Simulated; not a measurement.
# Nb$_{4}$N$_{4}$F: single-point calculation (part 1 of 2)

The run: single-point calculation of Nb$_{4}$N$_{4}$F (slab, 9 atoms in the cell). Method and program: DFT PBEsol, scalar-relativistic, plane waves, PAW, no spin polarisation.

The structure derives from an entry of the Crystallography Open Database. It belongs to a series of runs on one base structure; here: F lifted by +1.20 A from its best place. Figures and captions count atoms from 1; the log counts them from 0 in places.

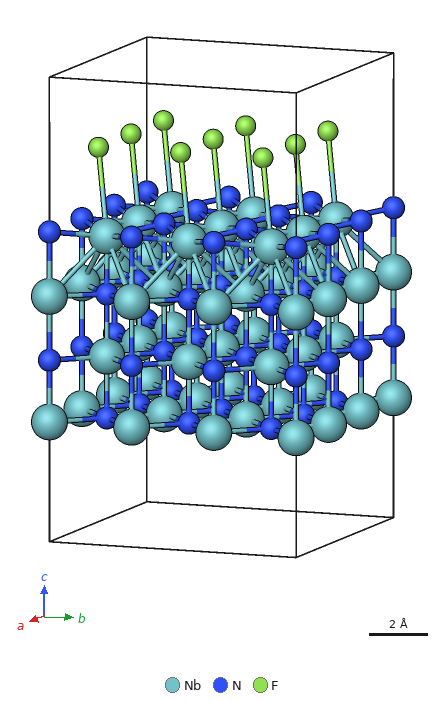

*The structure (ball-and-stick view of the 3 × 3 repeat of the cell, with the vacuum cut short, seen slightly off an axis). An atom can appear more than once, as a periodic image.*

Input
```yaml
crystal:
  lattice:
    - [3.0974787948, 0.0, 0.0]
    - [0.0, 3.0974787948, 0.0]
    - [0.0, 0.0, 25.5707447811]
  atoms:
    - { symbol: Nb, position: [0.0, 0.0, 0.3324111234] }
    - { symbol: "N", position: [0.5, 0.5, 0.3324111234] }
    - { symbol: Nb, position: [0.5, 0.5, 0.4180655805] }
    - { symbol: "N", position: [0.0, 0.0, 0.4180655805] }
    - { symbol: Nb, position: [0.0, 0.0, 0.5068370839] }
    - { symbol: "N", position: [0.5, 0.5, 0.5045062838] }
    - { symbol: Nb, position: [0.5, 0.5, 0.5849961899] }
    - { symbol: "N", position: [0.0, 0.0, 0.5962768141] }
    - { symbol: F, position: [0.3333333333, 0.3333333333, 0.7039138371] }
basis:
  ecutwfc: 420
kpoints:
  mp_grid: { grid: [9, 9, 1] }
hamiltonian:
  xc: pbesol
scf:
  occupations: { method: gaussian, width: 0.1 }
output:
  forces: true
  stress: true
  eigenvalues: true
  write_density: true
  write_potential: true
  elf: true
  volumetric_format: npy
efield:
  axis: 3
  dipole_correction: true
  ramp_width: 0.04
```

Launched with:
```bash
dft run input.yaml --threads 2 --pin off --max-ram 5120MiB --backend cpu --events-out ev --progress --plain --runs-dir out
```

Log
```
Engine: dft, aarch64-unknown-linux-gnu
Pseudopotentials: kind: paw
Pseudopotential: Nb, paw, valence charge 13, recommended cutoff 420 eV (normal), Nb.paw
Pseudopotential: N, paw, valence charge 5, recommended cutoff 420 eV (normal), N.paw
Pseudopotential: F, paw, valence charge 7, recommended cutoff 420 eV (normal), F.paw
Functional definition: PBEsol
  exchange = pbesol_x
  correlation = pbesol_c
Crystal: 9 atoms, lattice volume = 245.335 Å³
Basis set: ecut = 420 eV, 4829 PW (Γ), exchange–correlation on 48×48×360 points (8 copies of the dense FFT grid, shifted against one another)
Bands: 49, of which v1, the nominal top of the filled ones, is band 40 counted from 1 (39 counted from 0)
Symmetry: 2 space group operations
Space group: Cm (ITA 8), of the structure as read, at distance tolerance 6.3e-5 Å
k-points: 25 of 81 (time reversal used)
Non-local potential: Nb, projectors of the file, l = 0: 3, l = 1: 2, l = 2: 2, l = 3: 1
Non-local potential: N, projectors of the file, l = 0: 2, l = 1: 2, l = 2: 1
Non-local potential: F, projectors of the file, l = 0: 2, l = 1: 2, l = 2: 1
PAW form: soft (Blöchl's): semilocal exchange-correlation on the pseudo side does not see the compensation charge
PAW frozen core: Nb, regenerated for the run's functional, and the local potential with it (the file was generated under x = pbe(κ = 0.804, μ = 0.2195149727645171), c = pbe(β = 0.06672455060314922))
PAW frozen core: N, regenerated for the run's functional, and the local potential with it (the file was generated under x = pbe(κ = 0.804, μ = 0.2195149727645171), c = pbe(β = 0.06672455060314922))
PAW frozen core: F, regenerated for the run's functional, and the local potential with it (the file was generated under x = pbe(κ = 0.804, μ = 0.2195149727645171), c = pbe(β = 0.06672455060314922))
PAW one-centre angular grid: Nb, 590 points (default); XC on 64 Gauss nodes
PAW one-centre angular grid: N, 110 points (default); XC on 64 Gauss nodes
PAW one-centre angular grid: F, 110 points (default); XC on 64 Gauss nodes
Initial density: superposition of atomic densities (neutral atoms: chi_scale 0, normalization atom), corrected by the library's trained network
Initial wavefunctions: pseudopotential atomic-orbital guess
Functional: x = pbesol(κ = 0.804, μ = 0.12345679012345678), c = pbesol(β = 0.046)
SCF iter   1: F=—  HF=-20301.248729 eV  |F-HF|=—  |Δ(HF+E_count)|=         —  Δρ=3.26e-2  dr2=3.77e1  ethr=1.77e-3  p=-0.364 e·Å  D=-2.69e-1 V/Å  ΔV_dip=6.87 eV  dr2_dipole=2.21e1  V_vac-E_F(+/−)=10.82/3.95 eV  ⟨swp⟩=9.9  Hψ=6875  notcnv=0
efield: sawtooth ramp at fractional position 0.9982 (placed from the atoms, in the widest stretch of the axis that holds none; the zero of the levels goes with the place), width 0.0400; the density the first Hamiltonian is built on has a dipole p = -0.364 e·Å; the dipole correction subtracts the counter field D = -2.69e-1 V/Å, which shifts the + side's vacuum level by +6.87 eV against the − side's; the planar-averaged density in the ramp window peaks in size at 2.9e-5 e/Å³
preconditioner: auto → LDOS  [metal: Δε(μ)=0.032 eV  Ē_g=8.294 eV  σ=0.100 eV  W_gap=0.18  n_scr=54 (ndim 8)  ℏωp=16.3 eV  f_vac=0.536  D(μ)=4.00/eV (n_scr^D=12)  β→1.0]
SCF iter   2: F=—  HF=-20318.667263 eV  |F-HF|=—  |Δ(HF+E_count)|=    1.74e1  Δρ=2.57e-1  dr2=1.05e3  ethr=1.77e-3  p=-0.599 e·Å  D=-4.42e-1 V/Å  ΔV_dip=11.29 eV  dr2_dipole=5.26e2  V_vac-E_F(+/−)=13.70/2.41 eV  ⟨swp⟩=3.8  Hψ=2535  notcnv=0  defer=53  recentre
SCF iter   3: F=—  HF=-20301.619481 eV  |F-HF|=—  |Δ(HF+E_count)|=    1.70e1  Δρ=3.65e-2  dr2=3.80e1  ethr=1.77e-3  p=-0.330 e·Å  D=-2.43e-1 V/Å  ΔV_dip=6.21 eV  dr2_dipole=2.26e1  V_vac-E_F(+/−)=10.15/3.93 eV  ⟨swp⟩=3.2  Hψ=2336  notcnv=0  defer=47
SCF iter   4: F=—  HF=-20301.325099 eV  |F-HF|=—  |Δ(HF+E_count)|=   2.94e-1  Δρ=3.25e-2  dr2=2.88e1  ethr=1.77e-3  p=-0.334 e·Å  D=-2.46e-1 V/Å  ΔV_dip=6.30 eV  dr2_dipole=1.75e1  V_vac-E_F(+/−)=10.15/3.86 eV  ⟨swp⟩=1.3  Hψ=1440  notcnv=0  defer=36
SCF iter   5: F=—  HF=-20301.302466 eV  |F-HF|=—  |Δ(HF+E_count)|=   2.26e-2  Δρ=3.26e-2  dr2=1.68e1  ethr=1.77e-3  p=-0.319 e·Å  D=-2.36e-1 V/Å  ΔV_dip=6.02 eV  dr2_dipole=8.97e0  V_vac-E_F(+/−)=9.73/3.71 eV  ⟨swp⟩=2.0  Hψ=1637  notcnv=0  defer=42
SCF iter   6: F=—  HF=-20301.020913 eV  |F-HF|=—  |Δ(HF+E_count)|=   2.82e-1  Δρ=3.11e-2  dr2=1.54e1  ethr=1.77e-3  p=-0.345 e·Å  D=-2.55e-1 V/Å  ΔV_dip=6.51 eV  dr2_dipole=8.39e0  V_vac-E_F(+/−)=10.21/3.70 eV  ⟨swp⟩=1.4  Hψ=1377  notcnv=0  defer=47
SCF iter   7: F=—  HF=-20301.264244 eV  |F-HF|=—  |Δ(HF+E_count)|=   2.43e-1  Δρ=3.24e-2  dr2=1.76e1  ethr=1.77e-3  p=-0.328 e·Å  D=-2.42e-1 V/Å  ΔV_dip=6.18 eV  dr2_dipole=9.72e0  V_vac-E_F(+/−)=9.91/3.73 eV  ⟨swp⟩=1.7  Hψ=1366  notcnv=0  defer=47
SCF iter   8: F=—  HF=-20302.181824 eV  |F-HF|=—  |Δ(HF+E_count)|=   9.18e-1  Δρ=3.47e-2  dr2=2.15e1  ethr=1.77e-3  p=-0.237 e·Å  D=-1.75e-1 V/Å  ΔV_dip=4.46 eV  dr2_dipole=1.21e1  V_vac-E_F(+/−)=8.22/3.75 eV  ⟨swp⟩=2.0  Hψ=1835  notcnv=0  defer=54
SCF iter   9: F=—  HF=-20300.988591 eV  |F-HF|=—  |Δ(HF+E_count)|=    1.19e0  Δρ=5.71e-2  dr2=3.08e1  ethr=1.77e-3  p=-0.398 e·Å  D=-2.94e-1 V/Å  ΔV_dip=7.51 eV  dr2_dipole=1.41e1  V_vac-E_F(+/−)=10.83/3.32 eV  ⟨swp⟩=2.4  Hψ=1918  notcnv=0  defer=61
SCF iter  10: F=—  HF=-20300.765720 eV  |F-HF|=—  |Δ(HF+E_count)|=   2.23e-1  Δρ=1.17e-2  dr2=3.78e-1  ethr=1.77e-3  p=-0.371 e·Å  D=-2.74e-1 V/Å  ΔV_dip=7.00 eV  dr2_dipole=1.86e-1  V_vac-E_F(+/−)=10.58/3.58 eV  ⟨swp⟩=1.8  Hψ=1462  notcnv=0  defer=44
SCF iter  11: F=—  HF=-20300.932408 eV  |F-HF|=—  |Δ(HF+E_count)|=   1.67e-1  Δρ=5.06e-2  dr2=2.44e1  ethr=4.78e-4  p=-0.400 e·Å  D=-2.95e-1 V/Å  ΔV_dip=7.55 eV  dr2_dipole=1.12e1  V_vac-E_F(+/−)=10.89/3.34 eV  ⟨swp⟩=1.8  Hψ=1472  notcnv=0  defer=54  recentre
SCF iter  12: F=—  HF=-20301.041587 eV  |F-HF|=—  |Δ(HF+E_count)|=   1.09e-1  Δρ=6.21e-2  dr2=4.17e1  ethr=4.78e-4  p=-0.411 e·Å  D=-3.03e-1 V/Å  ΔV_dip=7.75 eV  dr2_dipole=1.96e1  V_vac-E_F(+/−)=11.00/3.25 eV  ⟨swp⟩=1.1  Hψ=1317  notcnv=0  defer=54
SCF iter  13: F=—  HF=-20300.997212 eV  |F-HF|=—  |Δ(HF+E_count)|=   4.44e-2  Δρ=5.68e-2  dr2=3.58e1  ethr=4.78e-4  p=-0.413 e·Å  D=-3.04e-1 V/Å  ΔV_dip=7.79 eV  dr2_dipole=1.67e1  V_vac-E_F(+/−)=11.02/3.23 eV  ⟨swp⟩=1.2  Hψ=1226  notcnv=0  defer=56
SCF iter  14: F=—  HF=-20300.794980 eV  |F-HF|=—  |Δ(HF+E_count)|=   2.02e-1  Δρ=2.62e-2  dr2=8.82e0  ethr=4.78e-4  p=-0.383 e·Å  D=-2.83e-1 V/Å  ΔV_dip=7.23 eV  dr2_dipole=4.51e0  V_vac-E_F(+/−)=10.78/3.55 eV  ⟨swp⟩=2.2  Hψ=1365  notcnv=0  defer=56
SCF iter  15: F=—  HF=-20300.750071 eV  |F-HF|=—  |Δ(HF+E_count)|=   4.49e-2  Δρ=1.38e-2  dr2=2.16e0  ethr=4.78e-4  p=-0.400 e·Å  D=-2.95e-1 V/Å  ΔV_dip=7.55 eV  dr2_dipole=1.04e0  V_vac-E_F(+/−)=10.94/3.39 eV  ⟨swp⟩=1.0  Hψ=1425  notcnv=0  defer=58
SCF iter  16: F=—  HF=-20300.743031 eV  |F-HF|=—  |Δ(HF+E_count)|=   7.04e-3  Δρ=8.49e-3  dr2=8.38e-1  ethr=4.78e-4  p=-0.399 e·Å  D=-2.95e-1 V/Å  ΔV_dip=7.53 eV  dr2_dipole=4.00e-1  V_vac-E_F(+/−)=10.94/3.41 eV  ⟨swp⟩=1.2  Hψ=1156  notcnv=0  defer=58
SCF iter  17: F=—  HF=-20300.738829 eV  |F-HF|=—  |Δ(HF+E_count)|=   4.20e-3  Δρ=1.33e-3  dr2=1.90e-2  ethr=4.78e-4  p=-0.398 e·Å  D=-2.94e-1 V/Å  ΔV_dip=7.51 eV  dr2_dipole=7.99e-3  V_vac-E_F(+/−)=10.93/3.42 eV  ⟨swp⟩=1.3  Hψ=1225  notcnv=0  defer=58
SCF iter  18: F=—  HF=-20300.738374 eV  |F-HF|=—  |Δ(HF+E_count)|=   4.55e-4  Δρ=2.22e-4  dr2=1.66e-4  ethr=2.41e-5  p=-0.398 e·Å  D=-2.94e-1 V/Å  ΔV_dip=7.51 eV  dr2_dipole=1.07e-5  V_vac-E_F(+/−)=10.93/3.42 eV  ⟨swp⟩=1.6  Hψ=1371  notcnv=0  defer=58
SCF iter  19: F=—  HF=-20300.738385 eV  |F-HF|=—  |Δ(HF+E_count)|=   1.11e-5  Δρ=7.77e-5  dr2=1.42e-5  ethr=2.10e-7  p=-0.399 e·Å  D=-2.94e-1 V/Å  ΔV_dip=7.52 eV  dr2_dipole=2.41e-6  V_vac-E_F(+/−)=10.93/3.41 eV  ⟨swp⟩=2.3  Hψ=1644  notcnv=0  defer=58
SCF iter  20: F=—  HF=-20300.738478 eV  |F-HF|=—  |Δ(HF+E_count)|=   9.32e-5  Δρ=1.67e-4  dr2=2.73e-4  ethr=1.80e-8  p=-0.399 e·Å  D=-2.94e-1 V/Å  ΔV_dip=7.52 eV  dr2_dipole=1.58e-4  V_vac-E_F(+/−)=10.93/3.41 eV  ⟨swp⟩=2.5  Hψ=1825  notcnv=0  defer=58
SCF iter  21: F=—  HF=-20300.738478 eV  |F-HF|=—  |Δ(HF+E_count)|=   7.52e-7  Δρ=6.31e-5  dr2=3.13e-5  ethr=1.80e-8  p=-0.399 e·Å  D=-2.94e-1 V/Å  ΔV_dip=7.53 eV  dr2_dipole=1.00e-5  V_vac-E_F(+/−)=10.94/3.41 eV  ⟨swp⟩=2.0  Hψ=1430  notcnv=0  defer=58
SCF iter  22: F=—  HF=-20300.738477 eV  |F-HF|=—  |Δ(HF+E_count)|=   1.19e-7  Δρ=2.75e-5  dr2=7.87e-6  ethr=1.80e-8  p=-0.399 e·Å  D=-2.95e-1 V/Å  ΔV_dip=7.53 eV  dr2_dipole=2.80e-6  V_vac-E_F(+/−)=10.94/3.40 eV  ⟨swp⟩=2.0  Hψ=1396  notcnv=0  defer=58
SCF iter  23: F=—  HF=-20300.738478 eV  |F-HF|=—  |Δ(HF+E_count)|=   1.27e-7  Δρ=5.49e-6  dr2=1.36e-7  ethr=9.96e-9  p=-0.399 e·Å  D=-2.95e-1 V/Å  ΔV_dip=7.53 eV  dr2_dipole=6.51e-8  V_vac-E_F(+/−)=10.94/3.40 eV  ⟨swp⟩=1.1  Hψ=1199  notcnv=0  defer=58
SCF iter  24: F=-20300.738478 eV  HF=-20300.738478 eV  |F-HF|=5.94e-9  |Δ(HF+E_count)|=   3.61e-8  Δρ=1.90e-6  dr2=1.64e-8  ethr=1.27e-10  p=-0.399 e·Å  D=-2.95e-1 V/Å  ΔV_dip=7.53 eV  dr2_dipole=3.12e-9  V_vac-E_F(+/−)=10.94/3.40 eV  ⟨swp⟩=22.5  Hψ=11668  notcnv=0
SCF 1 converged in 24 iterations: F = -20300.738478 eV  dr2 = 1.64e-8
  greatest PAW one-centre occupation: 0.998 electrons in one spin orbital (limit 2), on the Nb atom at site 6 (counted from 0), in its partial waves of l = 0
```

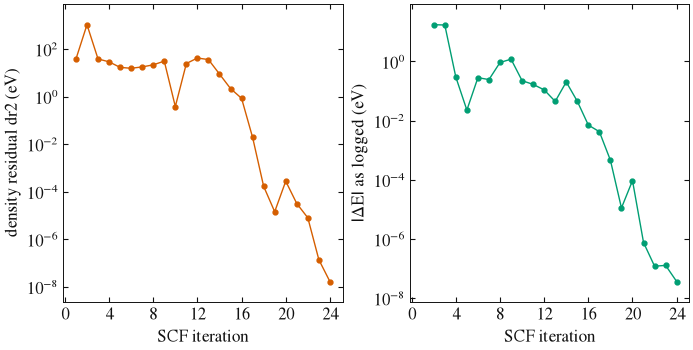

*Convergence of the self-consistent field: density residual dr2 and size of the energy change against the SCF iteration.*

The residual falls unevenly and jumps up by a factor of two or more 3 times on the way down.

The PBEsol single point behind this (9 atoms in its input) took 58 s of wall time on 2 threads of Arm Neoverse N1, with a peak memory of 0.6 GiB. The host was shared, and the program was a development build.
